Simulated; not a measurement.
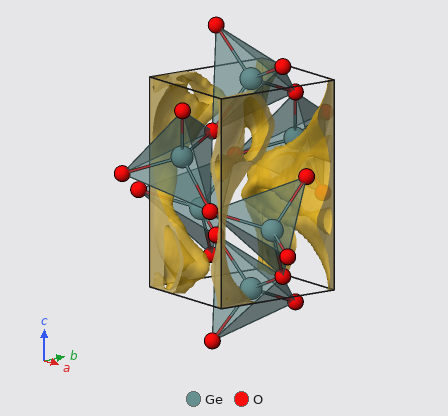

Bond-valence mismatch map for Li+ in GeO2 in space group P3_221: the yellow surface encloses the points where |V − 1| < 0.1 v.u. (1×1×1 cells, view slightly off an axis). Pale faces close the region where the drawn box cuts it.

At each point the valence sum V of a Li+ ion is computed from the anions within 5 Å (s = exp((R0 − d)/b), R0 fitted to published crystal structures with b = 0.37 Å; R0: Li+–O 1.449 Å). Points too close to the other cations are excluded (2.0 Å from Ge). Li+ is a guest here, not part of the formula. This is an empirical screen for pathways, not an energy calculation.

The cell is taken from a calculation's input that goes back to an entry of the Crystallography Open Database (an earlier step may have relaxed or displaced it).

```
Ge O
1.0
     4.98784    0.00000    0.00000
    -2.49392    4.31960    0.00000
     0.00000    0.00000    5.67611
Ge O
3 6
Direct
  0.45109 0.00000 0.66667
  0.00000 0.45109 0.33333
  0.54891 0.54891 0.00000
  0.39615 0.30314 0.75657
  0.30314 0.39615 0.24343
  0.69686 0.09301 0.42324
  0.60385 0.90699 0.91009
  0.90699 0.60385 0.08991
  0.09301 0.69686 0.57676
```

What pathways for Li+ does the map suggest at this level?

The regions form one-dimensional channels along [001].

At which mismatch do paths open?

Already below about 0.06 v.u. the regions form one-dimensional channels along [001]. From a mismatch of about 0.55 v.u. the regions form a three-dimensional network. These are grid estimates, good to about 0.1 v.u.

The r2SCAN single point behind this (9 atoms in its input) took 2.2 min on 2 threads of Arm Neoverse V2, with a peak memory of 1.1 GiB. Command: `dft run input.yaml --threads 2 --pin off --max-ram 6144MiB --backend cpu --events-out ev --progress --plain --runs-dir out`. The host was shared, so the time is rough. The program was a development build.
